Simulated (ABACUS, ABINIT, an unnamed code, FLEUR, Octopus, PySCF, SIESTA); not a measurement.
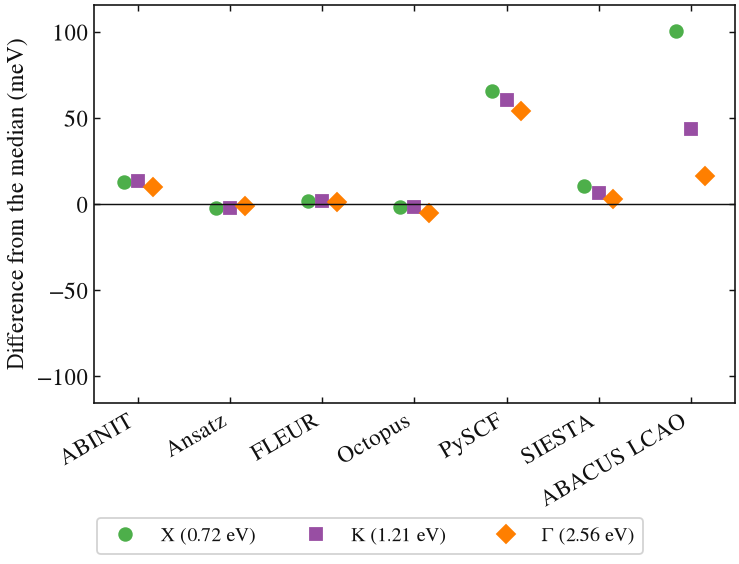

Lowest conduction level at each named k point, counted from the valence-band top at Γ, for diamond-type Si, space group Fd-3m, 2 atoms in the primitive cell; cubic a = 5.444 Å. Seven programs ran PBE (no spin polarisation, no spin-orbit coupling) on the same cell and 8×8×8 k mesh. The plot shows each result less the median of the plane-wave, real-space and all-electron runs, which the legend gives. The smallest gap over all k points computed is less than these values: 0.63 eV in the unnamed code, from the valence top at Γ to the conduction bottom at (0, 0.375, 0.375) in reduced coordinates.

How well do the programs agree?

Answer. The plane-wave, real-space and all-electron programs (unnamed code, Octopus, FLEUR and ABINIT) agree within 17 meV at these points. At a point that isn't plotted the departure is larger: +166 meV for PySCF at W.

| program | kind | valence electrons | X (eV) | K (eV) | Γ (eV) |
| --- | --- | --- | --- | --- | --- |
| ABINIT | plane waves | 8 | 0.737 | 1.228 | 2.568 |
| unnamed code | plane waves | 8 | 0.722 | 1.212 | 2.557 |
| FLEUR | all-electron | – | 0.726 | 1.216 | 2.559 |
| Octopus | real-space grid | 8 | 0.723 | 1.213 | 2.553 |
| PySCF | local basis | 8 | 0.790 | 1.275 | 2.612 |
| SIESTA | local basis | 8 | 0.735 | 1.221 | 2.561 |
| ABACUS LCAO | local basis | 8 | 0.825 | 1.258 | 2.574 |

Settings. JTH PAW PBE v2.0, 408 eV cutoff, Fermi-Dirac smearing of 0.05 eV (ABINIT 10.8.3 (patched build)). Unnamed-code PAW, 420 eV cutoff, Fermi-Dirac smearing of 0.05 eV (unnamed code). all-electron, Fermi-Dirac smearing of 0.05 eV (FLEUR MaX-R8.1 (later development tree)). pseudodojo_pbe (PseudoDojo 0.5, PBE), Fermi-Dirac smearing of 0.05 eV (Octopus). DZVP-MOLOPT-SR/GTH-PBE (potentials made for PBE), 8×8×8 k mesh in the self-consistent step, Fermi-Dirac smearing of 0.05 eV (PySCF 2.14.0). PseudoDojo 0.4 standard (PBE files), DZP (energy shift 0.002 Ry) basis, Fermi-Dirac smearing of 0.05 eV (SIESTA 5.4.2). PseudoDojo NC SR 0.4.1 PBE standard, DZP LCAO (the cutoffs set its grid) basis, Fermi-Dirac smearing of 0.05 eV (ABACUS).

LDA, GGA and most meta-GGA functionals understate gaps. ABACUS LCAO, SIESTA and PySCF: the basis of atomic orbitals isn't converged, which shifts gaps and empty levels. ABACUS LCAO: the atomic orbitals were generated for these runs and aren't a published set.

Wall times with 2 atoms in the input: PBE single point in the unnamed code, 0.88 s on one thread. Time covers all that its run computed. The hosts were shared with other jobs. The unnamed code was a development build.
